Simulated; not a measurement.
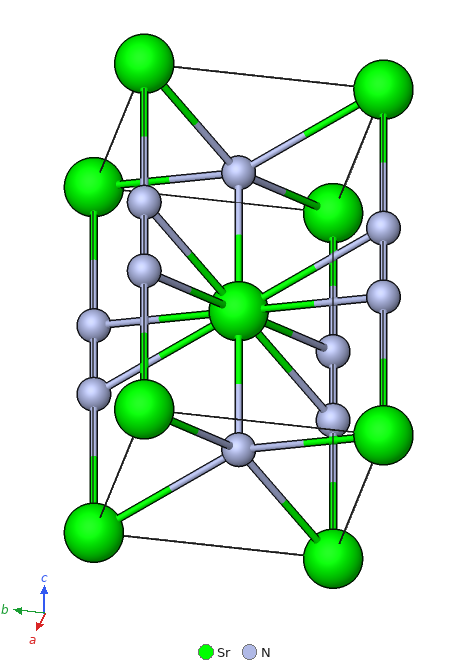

Crystal structure, ball-and-stick style, seen from a general direction. The parallelepiped is the conventional unit cell.

The compound is SrN2. Space group I4/mmm (No. 139), lattice body-centred tetragonal. Atoms per cell: 6 (2 Sr, 4 N). Around each Sr lie ten N. The N atoms are each bonded to five Sr and one N. With all bonds counted the structure is a three-dimensional framework. Leaving out the bonds to Sr, what remains is separate N2 groups.

The structure was taken from a structure listed in the Materials Project. Earlier steps of the study may have refined or changed the cell and positions. It went into a calculation with the program.

Cost: the PBE single point behind this (3 atoms in its input) took 4.2 s on one thread of AMD EPYC 7R13 (Zen 3), with a peak memory of 0.36 GiB. The host was shared with other jobs. The program was a development build.
